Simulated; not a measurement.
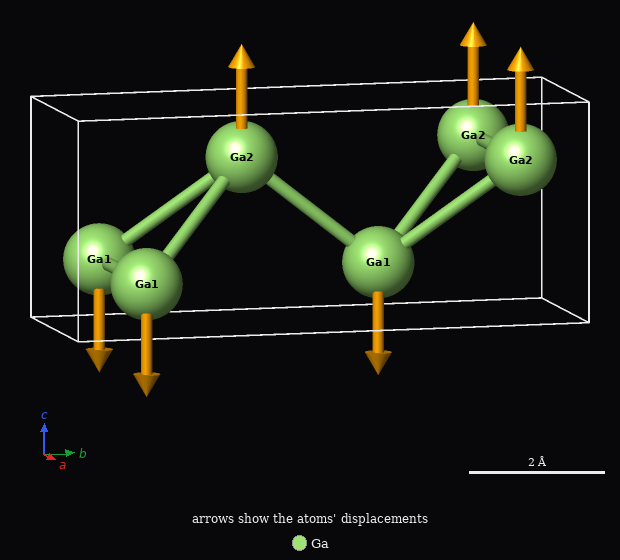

Normal modes of a crystal of Ga at 1.02 times its rest volume, space group Cmcm (No. 63), at the zone centre. The optical levels lie at 44, 119, 187 cm⁻¹. One mode is drawn. The orange arrows give the relative displacements of the atoms. The picture is a ball-and-stick view of the conventional cell (2 times the calculation's cell), seen slightly off an axis. Lengths and directions refer to the drawn axes.

Level of theory: DFT LDA, scalar-relativistic, plane waves, PAW. (plane-wave cutoff 420 eV; k-point mesh 16 × 16 × 14; occupations fermi dirac; smearing width 0.15 eV; no spin polarisation)

The frequencies depend somewhat on the k-mesh and the smearing.

To which level does it belong?

The level at 119 cm⁻¹. This is the B₃g mode, optical level 2 of 3, counted from below, Raman-active by symmetry. All motion is along c; atoms of one kind move against one another, with no net shift of their sublattice.

Cost: the LDA phonon run behind this took 2.7 min (wall time) on one thread of Arm Neoverse V1, with a peak memory of 1.3 GiB. The host was shared, so the time is rough. The program was a development build.
